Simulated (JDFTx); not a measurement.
**A series of single points on HgS**

System: HgS (F-43m, 2 atoms in the cell).
Method: Kohn-Sham DFT of a periodic cell, PBEsol, PseudoDojo-SR-PBEsol-0.4.1-standard, no spin polarisation (JDFTx 1.7.0 (patched build)).

The 7 runs differ only in the geometry, by an even scaling of the cell at fixed fractional positions. The structure derives from an entry of the Crystallography Open Database.

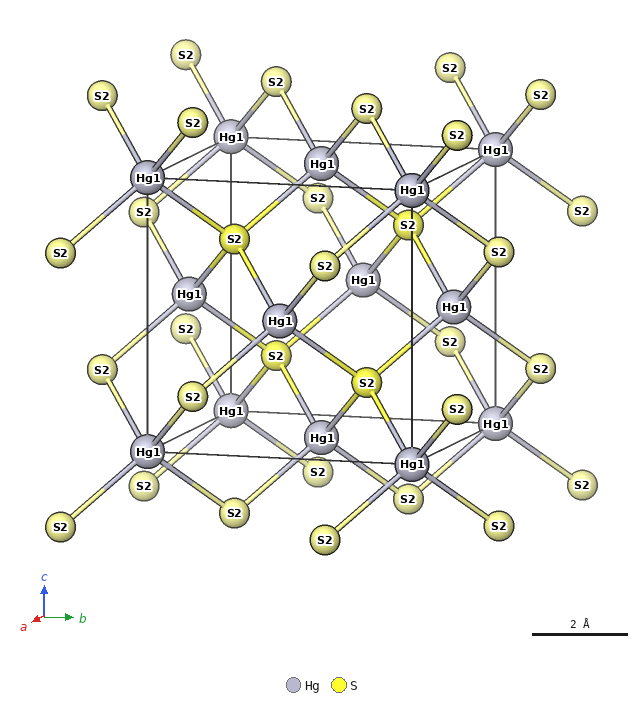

Figure 1. The structure of run 4 (ball-and-stick view of the cell 4 times as large as that of the calculation, set on its symmetry axes, seen slightly off an axis; neighbours outside the cell are drawn fainter; atoms are numbered from 1 in the order of the input).

### Input of run 4
```
lattice Face-Centered Cubic 11.0581103635
coords-type Lattice
ion Hg     0.0000000000     0.0000000000     0.0000000000 1
ion S      0.7500000000     0.7500000000     0.7500000000 1

ion-species pseudo/Hg.upf
ion-species pseudo/S.upf
elec-cutoff 33 264
elec-ex-corr gga-PBEsol
kpoint-folding 8 8 8
elec-smearing Fermi 0.0018374661
elec-n-bands 19
electronic-SCF nIterations 100 energyDiffThreshold 1e-09
electronic-minimize nIterations 30 energyDiffThreshold 1e-7
forces-output-coords Cartesian

dump-name run.$VAR
dump End Ecomponents EigStats BandEigs Kpoints Forces Stress
```

Command:
```bash
jdftx -c 1 -i HgS.in -o HgS.out
```

Lattice vectors (Å) and fractional positions of run 4:
```
   0.000000    2.925850    2.925850
   2.925850    0.000000    2.925850
   2.925850    2.925850    0.000000
Hg  0.000000  0.000000  0.000000
S   0.750000  0.750000  0.750000
```

Run 5 has the same physical settings and fractional positions; its lattice vectors (Å) are:
```
   0.000000    2.945227    2.945227
   2.945227    0.000000    2.945227
   2.945227    2.945227    0.000000
```

### Results, with one run withheld

```csv
run,volume per atom (Å³),"free energy per atom, from the lowest run given (meV)",pressure (GPa)
1,23.544,26.80,5.27
2,24.045,13.00,3.56
3,24.546,4.25,2.04
4,25.047,0.00,0.68
5,25.548,?,?
6,26.049,3.06,−1.59
7,26.550,9.53,−2.55
```

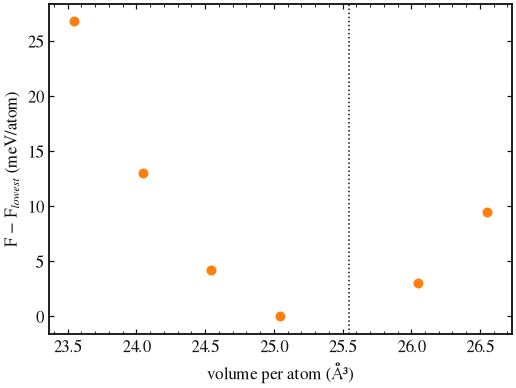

Figure 2. Free energy per atom of the runs given; the dotted line marks run 5.

Fit the runs given and predict run 5.

A cubic polynomial in V^(−2/3) (the Birch–Murnaghan form), fitted to the 6 runs given, misses them by under 0.01 meV per atom. With x = V^(−2/3) − 0.11719 Å⁻², it reads F = 0.6394 + 2003.1 x + 8.1177e+05 x² + 3.1406e+06 x³ (meV per atom). At run 5 it gives −0.25 meV per atom, and the run itself gives −0.25. The slope of the fit gives a pressure −dF/dV of −0.51 GPa there, and the run prints −0.53 GPa. The fit has its minimum at 25.328 Å³ per atom, where V d²F/dV² gives 60.5 GPa: the bulk modulus at this level, since symmetry fixes the shape and the positions.

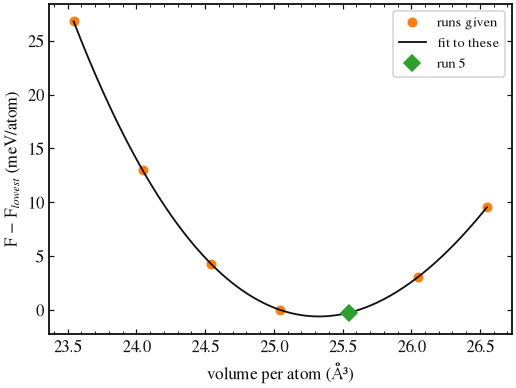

Figure 3. The fit and the withheld run.

### Some lines of the output (run 5)
```
[...]
unit cell volume = 344.812
     Etot =     -166.4263060025834307
        F =     -166.4263291046295024
	HOMO-LUMO gap: +0.026468
	Optical gap  : +0.031913 at state 1 ( [ +0.000000 +0.000000 +0.125000 ] spin 0 )
```

Notes: Spin–orbit coupling is left out, which matters for Hg.

Run times: 7 timed runs behind this (PBEsol equation of state; inputs of 2 atoms) took 77 s to 2.3 min of wall time each (median 2.3 min), on one thread of Arm Neoverse V1. The hosts were shared with other jobs.
